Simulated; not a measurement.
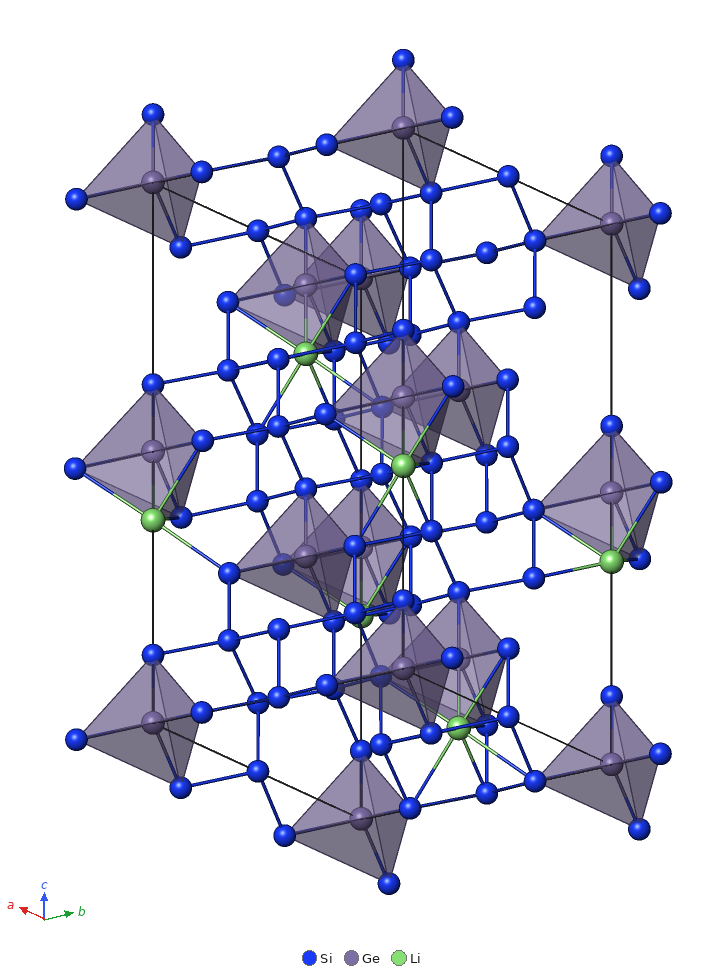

An orthographic polyhedral view of the structure, from a general direction. The conventional unit cell is drawn as a box. A few atoms beyond the faces are included.

Pairs joined by sticks: Ge–Li up to 2.78 Å, Ge–Si up to 3.00 Å, Li–Si up to 3.11 Å, Si–Si up to 2.58 Å (cut-off distances).

The composition is LiSi14Ge2.

Q: What is the coordination of Li?

A: Nine Si and one Ge.

Q: Is the bonded network molecular, chain-like, layered or three-dimensional?

A: The bonds build a three-dimensional framework.

The cell started as a structure listed in the Materials Project, repeated into a supercell with a point defect put in. Later steps of the study changed the cell or its atoms. The atoms were relaxed in a fixed cell with the program, DFT PBE, scalar-relativistic, plane waves, PAW.

The PBE relaxation behind this (17 atoms in its input) took 29 s of wall time on 4 threads of Intel Xeon Platinum 8259CL (Skylake/Cascade Lake), with a peak memory of 0.94 GiB. The host was shared, so the time is rough. The program was a development build.
